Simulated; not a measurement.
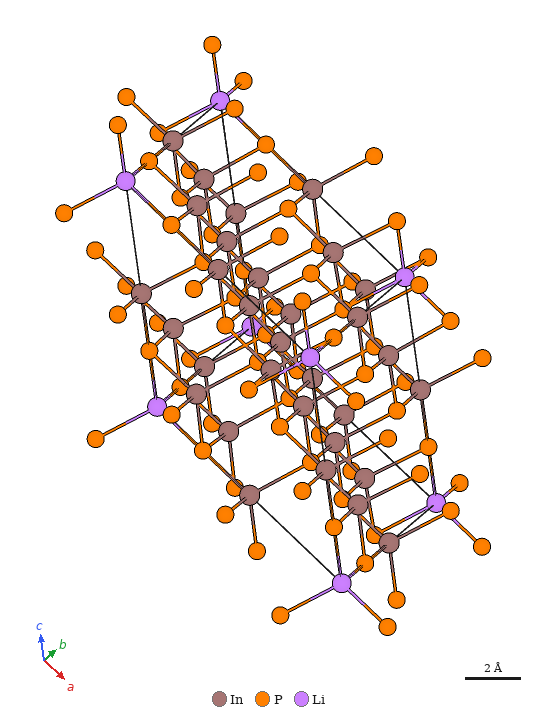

The image is a ball-and-stick drawing of a crystal, viewed slightly off an axis. The simulation cell is drawn as a box. A few atoms beyond the faces are included.

Bonds shown: In–P up to 3.24 Å, Li–P up to 3.06 Å (cut-off distances).

The composition is LiIn$_{16}$P$_{16}$.

Question: What are the neighbours of In?

Answer: Four P in a tetrahedral arrangement at about 2.6 Å.

Question: What is Li bonded to?

Answer: Four P in a tetrahedral arrangement at about 2.6 Å.

Question: What kind of network do the bonds form?

Answer: The bonds build a three-dimensional framework.

The initial geometry was a structure listed in the Materials Project, repeated into a supercell with a point defect put in. The atoms were relaxed in a fixed cell with DFT PBE, scalar-relativistic, plane waves, PAW.

Run time: the PBE relaxation behind this (33 atoms in its input) needed 65 s of wall time on 4 threads of Intel Xeon Platinum 8488C (Sapphire Rapids), with a peak memory of 2.9 GiB. The host was shared with other jobs. The program was a development build.
